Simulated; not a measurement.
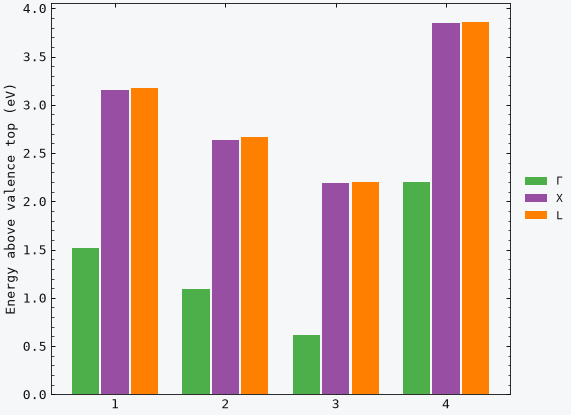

Lowest conduction level at each named k point, counted from the valence-band top at Γ, by several methods on one cell of Lu2CdSe4, space group Fd-3m (No. 227), 14 atoms in the primitive cell, relaxed with r2SCAN; cubic a = 11.555 Å. All runs are without spin-orbit coupling and carry no moments.

**Which column is which method? They are r2SCAN, PBE, HSE06 and PBE0.**

1 is HSE06; 2 is r2SCAN; 3 is PBE; 4 is PBE0.

| method | program | Γ (eV) | X (eV) | L (eV) |
| --- | --- | --- | --- | --- |
| PBE | unnamed code | 0.62 | 2.19 | 2.20 |
| r2SCAN | unnamed code | 1.09 | 2.63 | 2.67 |
| HSE06 | unnamed code | 1.52 | 3.15 | 3.17 |
| PBE0 | unnamed code | 2.20 | 3.85 | 3.86 |

**Does PBE0 shift these levels rigidly from PBE?**

The shifts are +1.58 eV at Γ, +1.66 eV at X and +1.66 eV at L, and at points that aren't plotted +1.66 eV (K) and +1.72 eV (W): over the named points that both runs hold, a spread of 0.14 eV on a mean of 1.66 eV, so one shift describes them well.

Settings. PBE: built-in PAW set, 4×4×4 k mesh, 420 eV cutoff, Fermi-Dirac smearing of 0.02 eV. r2SCAN: built-in PAW set, 4×4×4 k mesh, 500 eV cutoff, fixed occupations. HSE06: built-in PAW set, 2×2×2 k mesh, 420 eV cutoff, fixed occupations. PBE0: built-in PAW set, 2×2×2 k mesh, 420 eV cutoff, fixed occupations.

Spin-orbit coupling is left out, which matters for Lu and Se. The cell comes from a database of computed structures, and whether it is the stable form of this composition wasn't checked. r2SCAN, HSE06 and PBE0: the PAW data sets were made with another functional. LDA, GGA and most meta-GGA functionals understate gaps. PBE and r2SCAN: semilocal functionals put the filled 4f levels of Lu too high. HSE06 and PBE0: the k mesh is coarse, so the values aren't converged, least of all with exact exchange.

Wall times with 14 atoms in the input: r2SCAN single point, 12 s; PBE band structure, 17 s; HSE06 single point, 82 s; PBE0 single point, 88 s. They ran on one NVIDIA H100 GPU, with 2 threads of AMD EPYC 7R13 (Zen 3). Each time covers all that its run computed. The hosts were shared, so the times are rough. The program was a development build.
